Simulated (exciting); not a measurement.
Input of the run:

```xml
<input>
  <title>Rh</title>
  <structure speciespath="./" tshift="false">
    <crystal scale="1">
      <basevect>0.000000000000 3.586416725621 3.586416725621</basevect>
      <basevect>3.586416725621 0.000000000000 3.586416725621</basevect>
      <basevect>3.586416725621 3.586416725621 0.000000000000</basevect>
    </crystal>
    <species speciesfile="Rh.xml" rmt="2.3">
      <atom coord="0.000000000000 0.000000000000 0.000000000000"/>
    </species>
  </structure>
  <groundstate do="fromscratch" ngridk="9 9 9" rgkmax="9" gmaxvr="14" lmaxapw="10" lmaxmat="10" lmaxvr="8" xctype="GGA_PBE_SOL" stype="Fermi Dirac" swidth="0.00183747" nempty="20" ValenceRelativity="iora*" epsengy="1e-05" epspot="1e-05" maxscl="60" outputlevel="high">
    <spin spinorb="true"/>
  </groundstate>
  <properties>
    <bandstructure>
      <plot1d>
        <path steps="80">
          <point coord="0 0 0" label="G"/>
          <point coord="0.5 0 0.5" label="X"/>
          <point coord="0.5 0.25 0.75" label="W"/>
          <point coord="0.375 0.375 0.75" label="K"/>
          <point coord="0 0 0" label="G"/>
          <point coord="0.5 0.5 0.5" label="L"/>
          <point coord="0.625 0.25 0.625" label="U"/>
          <point coord="0.5 0.25 0.75" label="W"/>
          <point coord="0.5 0.5 0.5" label="L"/>
          <point coord="0.375 0.375 0.75" label="K" breakafter="true"/>
          <point coord="0.625 0.25 0.625" label="U"/>
          <point coord="0.5 0 0.5" label="X"/>
        </path>
      </plot1d>
    </bandstructure>
    <dos nwdos="300" winddos="-0.6 0.5" inttype="tetra" ngrdos="100" nsmdos="0" lmirep="true"/>
    <chargedensityplot>
      <plot3d>
        <box grid="14 14 14">
          <origin coord="0 0 0"/>
          <point coord="1 0 0"/>
          <point coord="0 1 0"/>
          <point coord="0 0 1"/>
        </box>
      </plot3d>
    </chargedensityplot>
    <elfplot>
      <plot3d>
        <box grid="14 14 14">
          <origin coord="0 0 0"/>
          <point coord="1 0 0"/>
          <point coord="0 1 0"/>
          <point coord="0 0 1"/>
        </box>
      </plot3d>
    </elfplot>
    <exccplot>
      <plot3d>
        <box grid="14 14 14">
          <origin coord="0 0 0"/>
          <point coord="1 0 0"/>
          <point coord="0 1 0"/>
          <point coord="0 0 1"/>
        </box>
      </plot3d>
    </exccplot>
  </properties>
</input>
```

System: fcc Rh, space group Fm-3m (No. 225), 1 atom in the primitive cell.

Level of theory: PBEsol, all-electron LAPW+lo, shipped species files, valence relativity iora*, spin-orbit coupling, no magnetisation, 9×9×9 k mesh, Fermi-Dirac smearing of 0.05 eV; code exciting sodium.

What will the density of states look like?

It is a metal. The density of states at the Fermi level is about 1.4 per eV and cell (mean within 0.25 eV). By projected weight, the states within 0.3 eV of the Fermi level are Rh d almost alone (inside the spheres). The tallest peak in the window is at −2.8 eV; by projected weight it is Rh d almost alone (inside the spheres).

The k mesh is thin for a metal, so its Fermi level is uncertain by some hundredths of an eV. The k mesh is thin for a density of states, so fine features aren't converged.

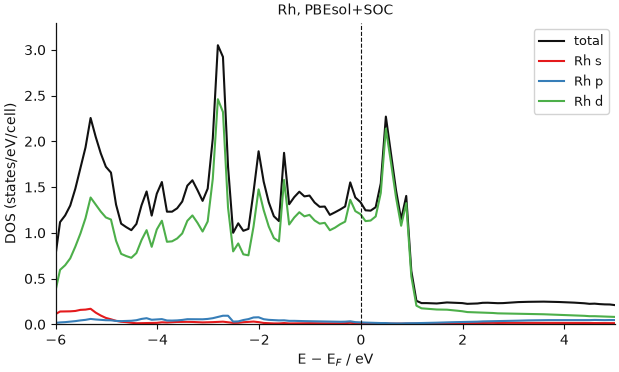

Density of states. Energies are counted from the Fermi level. The partial curves are projected inside the muffin-tin spheres; the rest of the total lies in parts that aren't drawn and between the spheres.

Run time: the PBEsol band structure with spin-orbit coupling behind this took 80 s (wall time) on one thread of Intel Xeon Platinum 8488C (Sapphire Rapids). The command was `OMP_NUM_THREADS=1 exciting_smp`. The host was shared, so the time is rough.
